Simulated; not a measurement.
**Two runs on SnO₂**

System: SnO₂ (6 atoms in the cell).
Method of run 1: DFT, PBE, plane waves, PAW, no spin polarisation.

The structure derives from an entry of the Crystallography Open Database. Text and figures count atoms from 1; the logs count them from 0 in places.

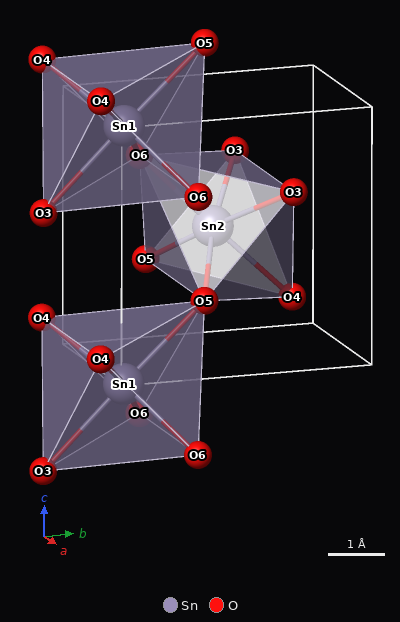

Fig. 1: The input geometry (polyhedral view of the cell of the calculation, set on other vectors, seen slightly off an axis; polyhedra are completed across the faces of the cell; atoms are numbered from 1 in the order of the input).

Input, run 1:
```yaml
crystal:
  lattice:
    - [4.7597247323, 0.0024650186, -0.0160063234]
    - [0.0024650186, 4.8022546021, -0.0096197037]
    - [-0.0107356042, -0.0064520333, 3.2491506278]
  atoms:
    - { symbol: Sn, position: [-0.0134720021, -0.0036638852, -0.0165719722] }
    - { symbol: Sn, position: [0.5107719393, 0.5060657249, 0.4703245048] }
    - { symbol: O, position: [0.3113836033, 0.3057870708, -0.0021343154] }
    - { symbol: O, position: [0.203442818, 0.7979855765, 0.5129871353] }
    - { symbol: O, position: [0.6762286199, 0.6919181579, 0.031978221] }
    - { symbol: O, position: [0.8116450215, 0.2019073551, 0.5034164264] }
basis:
  ecutwfc: 420
kpoints:
  mp_grid: { grid: [6, 6, 8] }
hamiltonian:
  xc: pbe
scf:
  occupations: { method: gaussian, width: 0.05 }
  mixing: { algorithm: anderson, beta: 0.2 }
output:
  forces: true
  eigenvalues: true
  stress: true
```

Command:
```bash
dft run input.yaml --threads 1 --pin off --max-ram 2560MiB --backend cpu --events-out ev --progress --plain --runs-dir out
```

Hardware: 1 thread of Arm Neoverse V1, 24 GiB of memory available, shared host.

Output, shortened to warnings, some set-up lines, iterations and results (run 1):
```
Basis set: ecut = 420 eV, 1457 PW (Γ), exchange–correlation on 64×72×48 points (8 copies of the dense FFT grid, shifted against one another)
Symmetry: 1 space group operations
k-points: 148 of 288 (time reversal used)
Initial density: superposition of atomic densities (neutral atoms: chi_scale 0, normalization atom), corrected by the library's trained network
[...]
SCF iter   1: F=—  HF=-14317.315817 eV  |F-HF|=—  |Δ(HF+E_count)|=         —  Δρ=1.43e-3  dr2=6.40e-4  ethr=1.77e-3  ⟨swp⟩=6.1  Hψ=21058  notcnv=0  defer=8
SCF iter   2: F=—  HF=-14317.317723 eV  |F-HF|=—  |Δ(HF+E_count)|=   1.91e-3  Δρ=1.07e-3  dr2=3.45e-4  ethr=1.23e-6  ⟨swp⟩=2.1  Hψ=9647  notcnv=0  defer=28  κ⁻¹=1.0e0(r=1)
SCF iter   3: F=—  HF=-14317.318225 eV  |F-HF|=—  |Δ(HF+E_count)|=   5.03e-4  Δρ=6.34e-4  dr2=1.23e-4  ethr=6.64e-7  ⟨swp⟩=1.6  Hψ=5499  notcnv=0  κ⁻¹=2.0e-2(r=2)
SCF iter   4: F=—  HF=-14317.318475 eV  |F-HF|=—  |Δ(HF+E_count)|=   2.50e-4  Δρ=2.10e-4  dr2=2.05e-5  ethr=2.36e-7  ⟨swp⟩=2.5  Hψ=7939  notcnv=0  κ⁻¹=8.8e-4(r=3)
SCF iter   5: F=—  HF=-14317.318460 eV  |F-HF|=—  |Δ(HF+E_count)|=   1.55e-5  Δρ=9.41e-5  dr2=2.86e-6  ethr=3.94e-8  ⟨swp⟩=2.0  Hψ=6092  notcnv=0  κ⁻¹=1.0e-5(r=4)
SCF iter   6: F=—  HF=-14317.318465 eV  |F-HF|=—  |Δ(HF+E_count)|=   5.43e-6  Δρ=3.74e-5  dr2=5.23e-7  ethr=5.50e-9  ⟨swp⟩=2.0  Hψ=7915  notcnv=0  κ⁻¹=1.9e-6(r=5)
SCF iter   7: F=—  HF=-14317.318466 eV  |F-HF|=—  |Δ(HF+E_count)|=   2.17e-7  Δρ=3.17e-5  dr2=3.66e-7  ethr=1.00e-9  ⟨swp⟩=1.0  Hψ=4486  notcnv=0  κ⁻¹=1.2e-6(r=6)
SCF iter   8: F=-14317.318466 eV  HF=-14317.318466 eV  |F-HF|=2.35e-8  |Δ(HF+E_count)|=   5.93e-7  Δρ=9.00e-6  dr2=3.47e-8  ethr=1.92e-10  ⟨swp⟩=6.4  Hψ=21050  notcnv=0
SCF 1 converged in 8 iterations: F = -14317.318466 eV  dr2 = 3.47e-8
SCF converged after 8 iterations
Stability not checked: this state was not tested for a lower state beside it, because the mixer in use, unlike msr1, does not test its closes by its own steps (another_mixer; see scf.mixing.algorithm and scf.lower_state_search)
Free energy (F): -14317.318466 eV
Harris-Foulkes:  -14317.318466 eV  (|F-HF|=2.35e-8)
Internal energy: -14317.318466 eV  (E = F + TS)
E sigma→0 (E₀):  -14317.318466 eV
Fermi energy:    9.429614 eV
--- Per-component energies (eV) ---
  E_band       = -143.314018
  E_kinetic    = 1081.134207
  E_local      = -2942.753250  (includes V_loc(G=0)·N_el)
  E_nonlocal   = 134.495725
  E_hartree    = 1518.225672
  E_xc         = -1053.964598
  E_vxc        = -562.620649  (∫ρ·V_xc dr)
  E_paw        = -8929.011935  (= ΣΔE_a)
  E_vpaw       = -890.036512  (= ΣTr[D̂ρ^β])
  E_aug_tail   = 0.009852  (compensation charges beyond the density's cutoff)
  E_ewald      = -4125.454139
  E_smearing   = -0.000000  (= −TS)
  E_closure    = 0.000000  (closes the sum)
  Σ components = -14317.318466   (vs F -14317.318466, Δ=0.00e0)
--- Forces (eV/Å), atoms counted from 1 ---
  atom   1  Sn     1.73248319     0.11677522     1.18673216
  atom   2  Sn    -2.47622582    -2.21305253     3.70692648
  atom   3  O     -0.39314330    -0.54656306    -0.61635313
  atom   4  O     -1.35429852     0.92079020    -0.45689594
  atom   5  O      2.35564789     2.15350137    -3.30624249
  atom   6  O      0.13550720    -0.43149346    -0.51425481
  max |Σ_I F_I| component: 8.77e-5 eV/Å
--- Stress (GPa, compression-positive) ---
        5.217597       0.497909      -2.470251
        0.497908       5.932791      -3.916879
       -2.470248      -3.916880       7.371627
  P = ⅓ Tr σ = 6.1740 GPa (61.740 kbar)
```

The input of run 2 differs as follows (lines with − go, lines with + come):
```diff
-    - [4.7597247323, 0.0024650186, -0.0160063234]
-    - [0.0024650186, 4.8022546021, -0.0096197037]
-    - [-0.0107356042, -0.0064520333, 3.2491506278]
+    - [4.8185474862, -0.1834439212, 0.0146070173]
+    - [-0.1834439212, 4.9704020539, 0.3947249723]
+    - [0.0097970754, 0.2647460616, 3.1020026469]
-    - { symbol: Sn, position: [-0.0134720021, -0.0036638852, -0.0165719722] }
-    - { symbol: Sn, position: [0.5107719393, 0.5060657249, 0.4703245048] }
-    - { symbol: O, position: [0.3113836033, 0.3057870708, -0.0021343154] }
-    - { symbol: O, position: [0.203442818, 0.7979855765, 0.5129871353] }
-    - { symbol: O, position: [0.6762286199, 0.6919181579, 0.031978221] }
-    - { symbol: O, position: [0.8116450215, 0.2019073551, 0.5034164264] }
+    - { symbol: Sn, position: [-0.0064361829, -0.0095443266, -0.0046645291] }
+    - { symbol: Sn, position: [0.5007545093, 0.5113327577, 0.4924453497] }
+    - { symbol: O, position: [0.3078672051, 0.3062272617, 0.0006882639] }
+    - { symbol: O, position: [0.2059221038, 0.8097921378, 0.5190575578] }
+    - { symbol: O, position: [0.6857858636, 0.6897740557, -0.0021494972] }
+    - { symbol: O, position: [0.806106501, 0.1924181138, 0.4946228549] }
-  mixing: { algorithm: anderson, beta: 0.2 }
```

Predict how the results change.

With the same functional and potentials, run 2 lies 98.6 meV per atom higher. The gap on the mesh goes from 0.60 to 1.04 eV. The pressure goes from 6.17 to 12.46 GPa. The largest force goes from 4.977 to 3.374 eV/Å. The volume per atom goes from 12.38 to 12.28 Å³. The SCF takes 7 iterations against 8. The plane waves at Γ go from 1457 to 1435.

Output, shortened to warnings, some set-up lines, iterations and results (run 2):
```
Basis set: ecut = 420 eV, 1435 PW (Γ), exchange–correlation on 72×72×48 points (8 copies of the dense FFT grid, shifted against one another)
Symmetry: 1 space group operations
k-points: 148 of 288 (time reversal used)
Initial density: superposition of atomic densities (neutral atoms: chi_scale 0, normalization atom), corrected by the library's trained network
[...]
SCF iter   1: F=—  HF=-14316.724108 eV  |F-HF|=—  |Δ(HF+E_count)|=         —  Δρ=1.74e-3  dr2=1.25e-3  ethr=1.77e-3  ⟨swp⟩=6.2  Hψ=21183  notcnv=0  defer=12
SCF iter   2: F=—  HF=-14316.726362 eV  |F-HF|=—  |Δ(HF+E_count)|=   2.25e-3  Δρ=9.18e-4  dr2=3.10e-4  ethr=2.40e-6  ⟨swp⟩=2.0  Hψ=9668  notcnv=0  defer=23
SCF iter   3: F=—  HF=-14316.726694 eV  |F-HF|=—  |Δ(HF+E_count)|=   3.32e-4  Δρ=4.12e-4  dr2=1.03e-4  ethr=5.97e-7  ⟨swp⟩=2.6  Hψ=7931  notcnv=0
SCF iter   4: F=—  HF=-14316.726705 eV  |F-HF|=—  |Δ(HF+E_count)|=   1.06e-5  Δρ=9.34e-5  dr2=5.44e-6  ethr=1.99e-7  ⟨swp⟩=2.0  Hψ=6154  notcnv=0
SCF iter   5: F=—  HF=-14316.726685 eV  |F-HF|=—  |Δ(HF+E_count)|=   2.04e-5  Δρ=4.49e-5  dr2=1.30e-6  ethr=1.05e-8  ⟨swp⟩=3.0  Hψ=8327  notcnv=0
SCF iter   6: F=—  HF=-14316.726685 eV  |F-HF|=—  |Δ(HF+E_count)|=   3.37e-7  Δρ=1.84e-5  dr2=2.02e-7  ethr=2.50e-9  ⟨swp⟩=2.0  Hψ=6256  notcnv=0
SCF iter   7: F=-14316.726685 eV  HF=-14316.726685 eV  |F-HF|=7.92e-9  |Δ(HF+E_count)|=   1.26e-7  Δρ=7.13e-6  dr2=3.10e-8  ethr=1.92e-10  ⟨swp⟩=7.9  Hψ=18895  notcnv=0
SCF 1 converged in 7 iterations: F = -14316.726685 eV  dr2 = 3.10e-8
SCF converged after 7 iterations
Free energy (F): -14316.726685 eV
Harris-Foulkes:  -14316.726685 eV  (|F-HF|=7.92e-9)
Internal energy: -14316.726685 eV  (E = F + TS)
E sigma→0 (E₀):  -14316.726685 eV
Fermi energy:    9.791614 eV
--- Per-component energies (eV) ---
  E_band       = -140.090449
  E_kinetic    = 1084.254096
  E_local      = -2988.825509  (includes V_loc(G=0)·N_el)
  E_nonlocal   = 134.779464
  E_hartree    = 1541.586528
  E_xc         = -1055.219251
  E_vxc        = -564.194822  (∫ρ·V_xc dr)
  E_paw        = -8928.644297  (= ΣΔE_a)
  E_vpaw       = -889.287796  (= ΣTr[D̂ρ^β])
  E_aug_tail   = 0.009774  (compensation charges beyond the density's cutoff)
  E_ewald      = -4104.667491
  E_smearing   = -0.000000  (= −TS)
  E_closure    = 0.000000  (closes the sum)
  Σ components = -14316.726685   (vs F -14316.726685, Δ=0.00e0)
--- Forces (eV/Å), atoms counted from 1 ---
  atom   1  Sn     1.22085290     1.09491913     0.70892394
  atom   2  Sn    -1.72871674    -2.16572907     1.80893025
  atom   3  O     -0.47232791    -0.44346416     0.94502222
  atom   4  O     -0.60368670     0.02285059    -0.10853216
  atom   5  O      1.79715280     1.36830972    -2.50599667
  atom   6  O     -0.21330009     0.12311425    -0.84835678
  max |Σ_I F_I| component: 2.58e-5 eV/Å
--- Stress (GPa, compression-positive) ---
        8.172811      14.200328      -5.181974
       14.200328       6.247861     -17.225062
       -5.181973     -17.225062      22.963192
  P = ⅓ Tr σ = 12.4613 GPa (124.613 kbar)
```

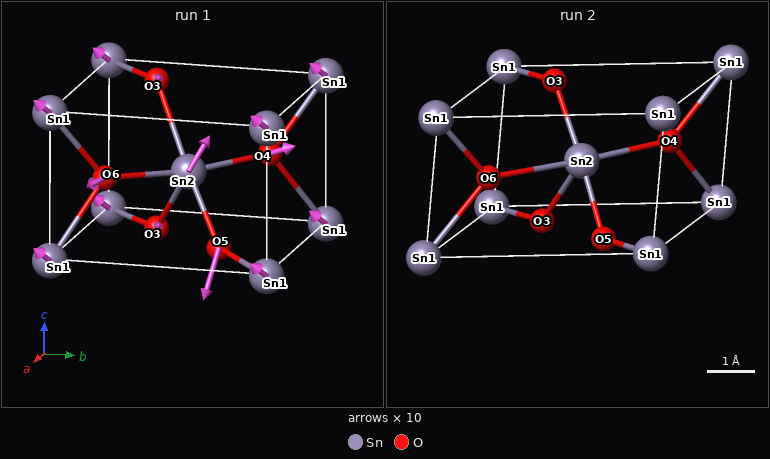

Fig. 2: The two input geometries at one scale (ball-and-stick view of the cell of the calculation, seen slightly off an axis). The pink arrows on the first give the shifts of the atoms relative to the cell, with their mean removed, magnified 10 times. The atom that moves furthest relative to the cell is O5 (0.12 Å). By element the largest moves are O 0.12 Å, Sn 0.09 Å. (The mean shift of all atoms is removed.) Cell: a 4.760 → 4.822 Å (+1.3 %), b 4.802 → 4.989 Å (+3.9 %), c 3.249 → 3.113 Å (−4.2 %), α 90.2° → 80.6°, β 90.4° → 89.8°, γ 89.9° → 94.3°. Volume −0.8 %. Among the contacts that change: Sn2–O3 2.191 → 1.933 Å, Sn2–O6 2.047 → 2.246 Å, Sn1–O4 2.218 → 2.046 Å, Sn2–O4 2.030 → 2.145 Å.

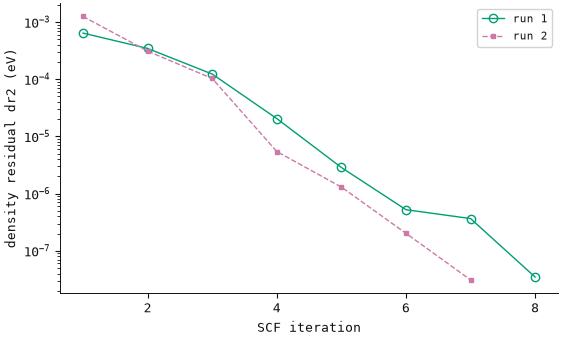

Fig. 3: Convergence of the two runs: density residual dr2 against the SCF iteration. Run 1 takes 8 iterations in all, and run 2 takes 7.

The two runs side by side:

| quantity | run 1 | run 2 |
| --- | --- | --- |
| outcome | converged | converged |
| free energy per atom (eV) | −2386.2197 | −2386.1211 |
| gap on the mesh (eV) | 0.60 | 1.04 |
| pressure (GPa) | 6.17 | 12.46 |
| volume per atom (Å³) | 12.38 | 12.28 |
| largest force (eV/Å) | 4.977 | 3.374 |
| SCF iterations | 8 | 7 |
| irreducible k-points | 148 | 148 |
| plane waves at Γ | 1457 | 1435 |
| wall time (shared host) | 41 s | 37 s |

For run 1: The cell is under a pressure of 6.2 GPa at this level, so it is not at its volume of zero pressure.
